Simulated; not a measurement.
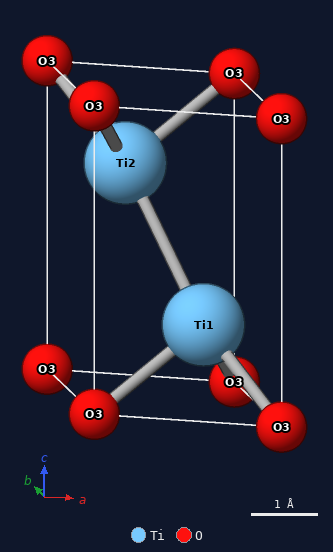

The starting point is crystalline Ti₂O (set up in P-3m1). Style: ball-and-stick. Shown: the cell of the calculation, slightly off an axis.

Computed with an electronic-structure code, DFT r2SCAN, scalar-relativistic, plane waves, PAW. Set-up: plane-wave cutoff 500 eV; k-point mesh 24 × 24 × 12; occupations gaussian; smearing width 0.1 eV; no spin polarisation.

Change: Equal strain along all axes, +3.0 %, is applied. The cell is then held and the atoms relaxed.

### What is the effect?

The energy rises by 55.2 meV per atom. Pressure: 0.0 GPa before, −14.5 GPa after. The principal stresses (compression positive) are −15.2 GPa along c and −14.2 GPa across it. It is metallic before and after. The drawn cell changes as follows: a = b 2.951 → 3.040 Å (+3.0 %), c 4.814 → 4.958 Å (+3.0 %); the volume changes by +9.3 %. The largest moves relative to the cell, 0.010 Å, are those of Ti1 and Ti2. Ti2 goes along +c. O stays in place. Some distances before and after: Ti–Ti 2.803 → 2.903 Å, O–Ti 2.140 → 2.198 Å. The space group stays P-3m1 (No. 164).

The changed structure in the same view:

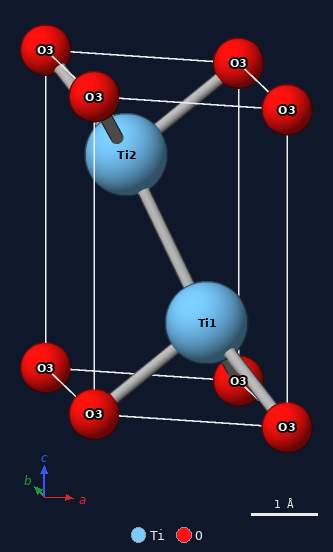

Wall times with 3 atoms in the input, where recorded: r2SCAN single point, 30 s on one thread of Intel Xeon Platinum 8488C (Sapphire Rapids); r2SCAN relaxation, 91 s on one thread of Intel Xeon 6975P-C (Granite Rapids). Each time covers all that its run computed. The hosts were shared, so the times are rough. The program was a development build.
